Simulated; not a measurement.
System: substitution (removed S, added Cl) in WS₂.

Starting cell:
```xyz
6
Lattice="3.1541 0.0000 0.0000 -1.5770 2.7315 0.0000 0.0000 0.0000 12.1448" Properties=species:S:1:pos:R:3 pbc="T T T"
W     0.0000    1.8210    9.1086
W     1.5771    0.9105    3.0362
S     0.0000    1.8210    1.4610
S     1.5771    0.9105    7.5334
S     0.0000    1.8210    4.6114
S     1.5771    0.9105   10.6838
```

Computed with an electronic-structure code: charge states of a point defect in a periodic supercell, each relaxed, energies over the elements' standard states with the Fermi level at the host's valence band top, point-charge and potential alignment terms added, no band filling term, levels over that top; plane waves with PAW datasets; energies extrapolated to zero smearing. Level: PBE with D3(BJ), allowed.

host atoms in supercell 42; wave cutoff 420 eV; k mesh 2×2×2; occupations Gaussian; smearing width 0.01 eV; k shift (0, 0, 0) (mesh steps); start displacement 0 Å; defect kind substitution; removed element S; added element Cl; defect place (0.3333, 0.6667, 0.1203) (fraction of the host cell vector); host gap 0.884 eV; static dielectric xx yy zz (14.17, 14.17, 6.65).

Describe the result: the formation energy of each charge state against the Fermi level.

The stable charge changes at 0.58 eV (+1/0) above the valence band top. Of the charges run, the lowest is +1 at the valence band top, +1 at mid-gap and 0 at the conduction band bottom, 0.88 eV higher. With the Fermi level at mid-gap the formation energy is 1.5 eV against the elements' standard states.

```json
{"charge": "+1", "formation energy with the Fermi level at the valence band top (eV)": "1.05"}
{"charge": "0", "formation energy with the Fermi level at the valence band top (eV)": "1.63"}
{"charge": "-1", "formation energy with the Fermi level at the valence band top (eV)": "2.71"}
```

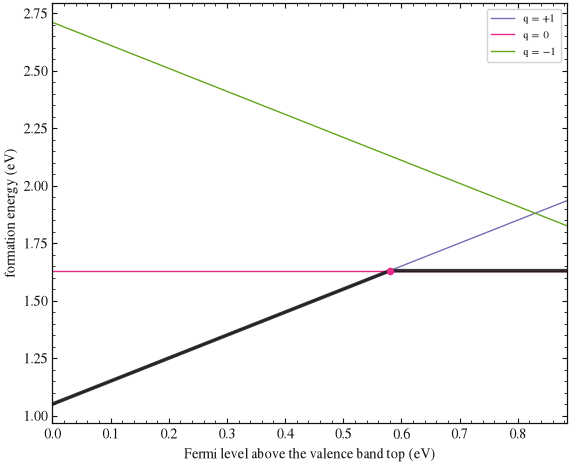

The thick line follows the lowest charge state; the axis spans the host's computed gap.

Limits of the calculation: a crossing between the sampled k points may be missed; bands overlap; charged cell in a neutralising background; coarse k mesh; potential alignment in doubt; small supercell; starting moments lost; symmetry that the supercell leaves at the site kept.

Wall time of the runs with 42 atoms in the input: PBE+D3(BJ) single point, 20 s; PBE+D3(BJ) relaxation (3 runs), 2.4 to 4.6 min each. They ran on 4 threads of Arm Neoverse V1. Launch command: `dft run input.yaml --threads 4 --pin off --max-ram 6144MiB --backend cpu --events-out ev --progress --plain --runs-dir out`. The times give a sense of scale, and aren't a controlled comparison. The machines were shared with other jobs. The program was a development build.
